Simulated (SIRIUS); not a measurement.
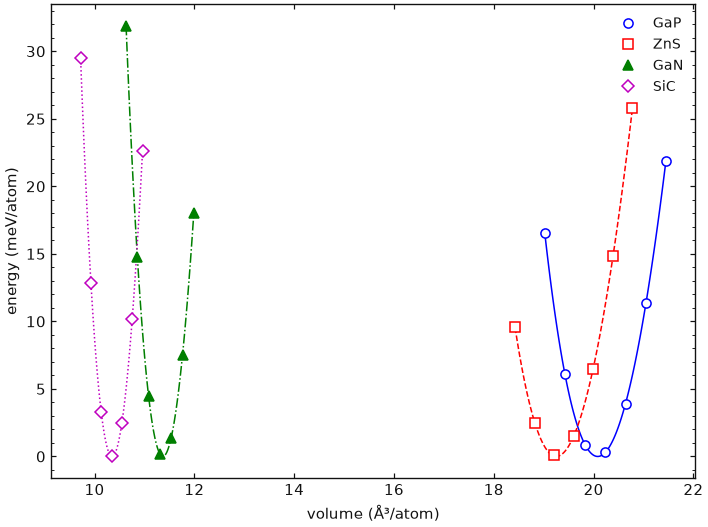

The figure shows the energy against volume, with one curve for each compound, for GaN, GaP, SiC and ZnS (all in space group P6_3mc (No. 186)).

How it was computed, with SIRIUS 7.12.0: all-electron LAPW DFT, no spin polarisation; energies at scaled volumes of the given cell, shape and fractions fixed, counted from the fit's minimum, third-order Birch-Murnaghan fit. Level: PBEsol.

- occupations: Fermi–Dirac
- smearing width: 0.05 eV
- potentials: all electron FP LAPW

Settings that differ: GaP: k mesh 8×8×4; ZnS: k mesh 8×8×5; GaN: k mesh 10×10×5; SiC: k mesh 10×10×5.

Give the values behind the plot as a table.

GaP:
| volume (Å³/atom) | energy (meV/atom) |
| --- | --- |
| 19.02 | 16.52 |
| 19.43 | 6.11 |
| 19.83 | 0.82 |
| 20.24 | 0.34 |
| 20.64 | 3.86 |
| 21.05 | 11.34 |
| 21.45 | 21.89 |

ZnS:
| volume (Å³/atom) | energy (meV/atom) |
| --- | --- |
| 18.43 | 9.55 |
| 18.82 | 2.49 |
| 19.21 | 0.07 |
| 19.60 | 1.53 |
| 19.99 | 6.50 |
| 20.39 | 14.85 |
| 20.78 | 25.80 |

GaN:
| volume (Å³/atom) | energy (meV/atom) |
| --- | --- |
| 10.63 | 31.89 |
| 10.86 | 14.77 |
| 11.08 | 4.44 |
| 11.31 | 0.17 |
| 11.54 | 1.40 |
| 11.76 | 7.54 |
| 11.99 | 18.02 |

SiC:
| volume (Å³/atom) | energy (meV/atom) |
| --- | --- |
| 9.72 | 29.47 |
| 9.93 | 12.87 |
| 10.13 | 3.28 |
| 10.34 | 0.00 |
| 10.55 | 2.50 |
| 10.75 | 10.19 |
| 10.96 | 22.62 |

Caveats: the atomic fractions, and in a volume scan the shape, are frozen while scaling, which makes layered, chain and framework solids too stiff.

Timing: 4 timed runs behind this (PBEsol equation of state; inputs of 4 atoms) took 9.9 to 30 min of wall time each, on 1 to 2 threads of various AMD EPYC, Arm Neoverse and Intel Xeon processors. The hosts were shared with other jobs, which can slow a run.
